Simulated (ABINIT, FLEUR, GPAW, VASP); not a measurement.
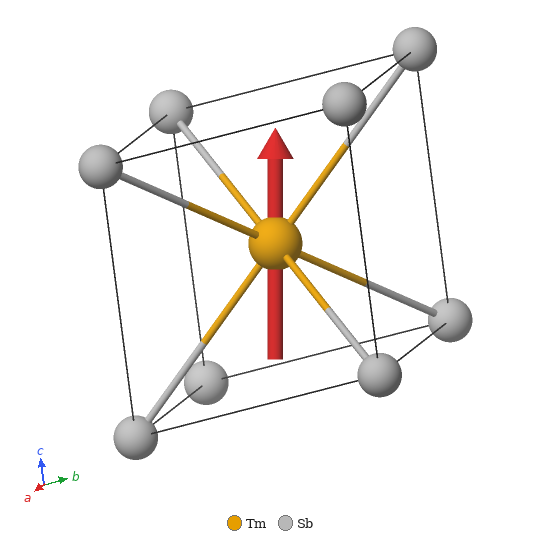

TmSb, rock salt (NaCl type), space group Fm-3m (No. 225), a = 6.105 Å, b = 6.105 Å, c = 6.105 Å, α = 90.00°, β = 90.00°, γ = 90.00°. The run's cell of 2 atoms, with the site moments from FLEUR (all-electron) as arrows (above 0.25 μB; red up, blue down). The cell is a structure as deposited in the Crystallography Open Database.

One fixed geometry in four programs or potential sets. Alike in all runs: functional PBE; k mesh 8 × 8 × 8 on the run's cell of 2 atoms; occupations fermi-dirac, width 0.05 eV; collinear spin, ferromagnetic start; no spin-orbit coupling. All runs are metallic. A dash marks a pressure that wasn't computed or isn't reliable.

```tsv
program	pressure (GPa)	net moment (μB per cell of 2)
FLEUR (all-electron)	-	1.49
ABINIT (JTH PAW PBE v2.0)	?	?
GPAW (PAW data 1.2.1)	3.7	1.47
VASP (PBE potentials, release 64 Tm, Sb)	3.5	1.51
```

What does ABINIT (JTH PAW PBE v2.0) give?

A pressure of 3.5 GPa and a moment of 0.03 μB. The other rows span 3.5 to 3.7 GPa and 1.47 to 1.51 μB.

Is this cell larger or smaller than the equilibrium cell of this functional?

Smaller: all pressures given are positive (3.5 to 3.7 GPa), so its volume would grow.

Plane-wave pressures hold the error of each finite cutoff. Each run keeps the magnetic state that it reached from a ferromagnetic start.

Notes on single rows: GPAW (PAW data 1.2.1): one-centre terms of the f shell are cut off.

Caveat: semilocal functionals underestimate gaps, so a compound with a small gap can come out metallic; semilocal functionals without U treat localised f shells poorly, and where the shell is open runs can settle in different occupations.

Wall time with 2 atoms in the input: PBE single point in GPAW, 3.7 min on one thread. Time covers all that its run computed. The hosts were shared, so times are rough.
